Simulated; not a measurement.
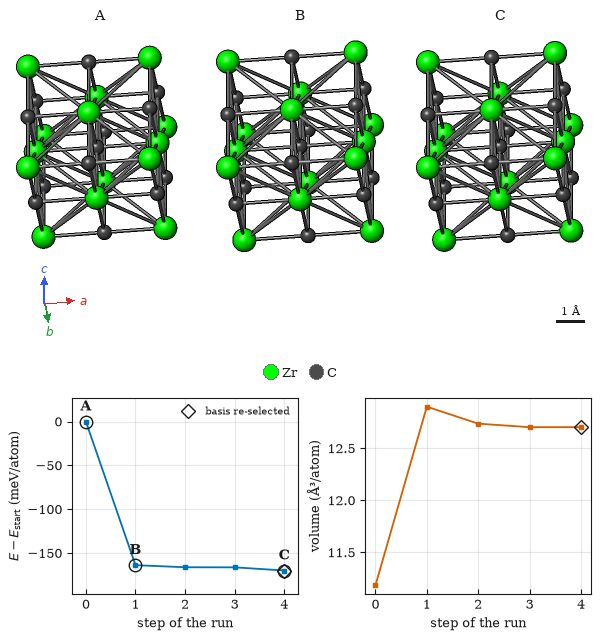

Frames of a relaxation of solid ZrC (a generated structure, set up in Fm-3m) (coarse preliminary run), marked on the history of the run. Style: ball-and-stick. Shown: the conventional cell (4 times the calculation's cell), from a free direction. Lengths and directions refer to the drawn axes.

Case: Ti → Zr on all its sites, cell and atoms relaxed.

These are results of DFT PBEsol, scalar-relativistic, plane waves, PAW, not measurements.

Input
```yaml
crystal:
  lattice:
    - [0.0, 2.2362946659, 2.2362946659]
    - [2.2362946659, 0.0, 2.2362946659]
    - [2.2362946659, 2.2362946659, 0.0]
  atoms:
    - { symbol: Zr, position: [0.0, 0.0, 0.0] }
    - { symbol: C, position: [0.5, 0.5, 0.5] }
basis:
  ecutwfc: 420
kpoints:
  mp_grid: { grid: [8, 8, 8] }
hamiltonian:
  xc: pbesol
scf:
  occupations: { method: gaussian, width: 0.1 }
output:
  forces: true
  stress: true
  eigenvalues: true
relax:
  adjacent_minimum: "off"
  f_tol: 0.05
  max_steps: 60
  cell: { stress_tol: 0.5 }
```

Run as
```bash
dft run input.yaml --threads 1 --pin off --max-ram 2560MiB --backend cpu --events-out ev --progress --plain --runs-dir out
```

Q: Describe the path.

A: The energy falls by 170 meV per atom in 3 accepted moves (4 points after the start). All forces vanish by symmetry, so only the cell relaxes. The pressure goes from 39.39 to 0.34 GPa. The SCF was repeated once at an unchanged geometry on a basis and grid sized afresh for the cell, which shifted the energy by 3.6 meV per atom at most. The atoms keep their places relative to the cell (all moves are under 0.005 Å). The drawn cell changes as follows: a = b = c 4.473 → 4.667 Å (+4.3 %); the volume changes by +13.6 %. Near-neighbour distances that change, for instance: Zr1–Zr1 3.163 → 3.300 Å, Zr1–C2 2.236 → 2.333 Å. The space group stays Fm-3m (No. 225). Energy changes below include the shifts from bases selected anew. From step 0 to 1: volume +15.3 %, energy −164 meV per atom. From step 1 to 4: volume −1.5 %, energy −6.1 meV per atom.

Cost: the PBEsol cell relaxation behind this (2 atoms in its input) took 2.3 s of wall time on one thread of Intel Xeon 6975P-C (Granite Rapids), with a peak memory of 0.34 GiB. The host was shared, and the program was a development build.
